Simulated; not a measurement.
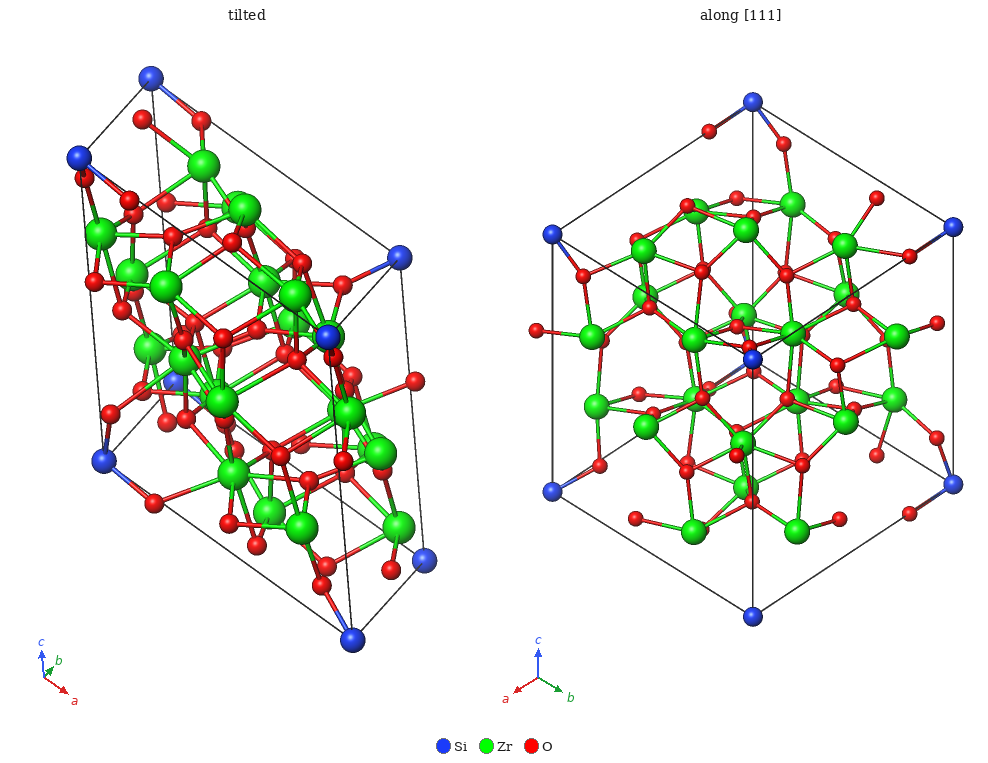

We look at a ball-and-stick model of the crystal slightly off an axis and along [111]. The edges of the cell (the run's own, in a reduced setting) are marked.

Characterise what is shown.

It has the composition Zr15SiO32. There is no symmetry operation other than the lattice translations (P1). Content of the cell: 15 Zr, 1 Si, 32 O (Z = 1).

Starting structure: a structure as deposited in the Crystallography Open Database, repeated into a supercell with a point defect put in. The atoms were relaxed in a fixed cell with DFT, PBE, plane-wave PAW, scalar-relativistic.

The run behind this (48 atoms in its input) took 8.9 min of wall time on 4 threads of Arm Neoverse V2, with a peak memory of 3.9 GiB. The host was shared with other jobs. The program was a development build.
